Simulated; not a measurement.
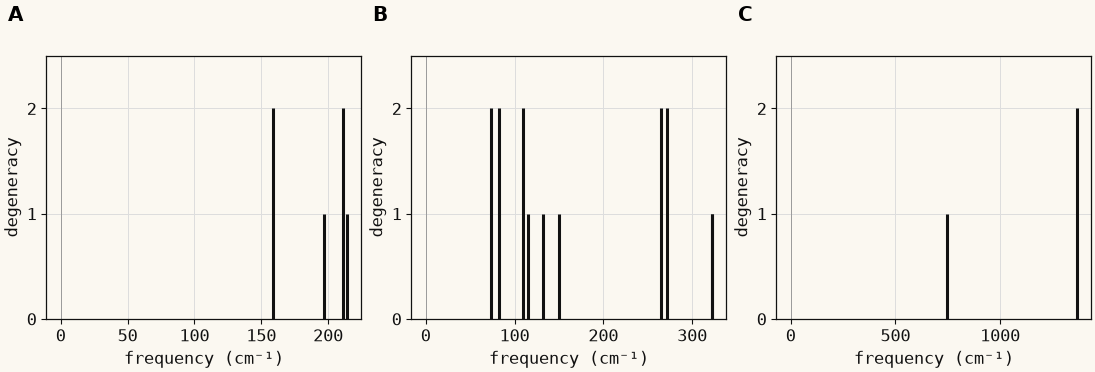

Each panel shows the zone-centre optical phonon frequencies (the three acoustic modes are left out) for one of these solids: BN, R3m (No. 160), 8.9 Å³/atom; Hf₂S, P6_3/mmc (No. 194), 18.9 Å³/atom; PtSe₂, P-3m1 (No. 164), 20.2 Å³/atom.

Calculation: harmonic phonon frequencies at the zone centre with atoms at rest in the given cell, without the long-range term of polar modes, the three translations left out, imaginary frequencies are negative; plane waves with PAW datasets, Γ-centred k mesh. Level: PBEsol, no spin polarisation.

Match the panels to the solids.

Answer. A is PtSe₂ (modes from 159.0 to 214.2 cm⁻¹); B is Hf₂S (modes from 73.5 to 322.5 cm⁻¹); C is BN (modes from 744.9 to 1367.8 cm⁻¹).

For BN, limits of the calculation: structure snapped to symmetry; symmetry narrowed by fft grid.

For Hf₂S, limits of the calculation: metal sensitive to the k mesh.

For PtSe₂, limits of the calculation: metal sensitive to the k mesh.

Cost: 3 timed runs behind this (PBEsol phonon) took 98 s to 6.2 min of wall time each, on 1 to 2 threads of various AMD EPYC and Intel Xeon processors. The hosts were shared, and the program was a development build.
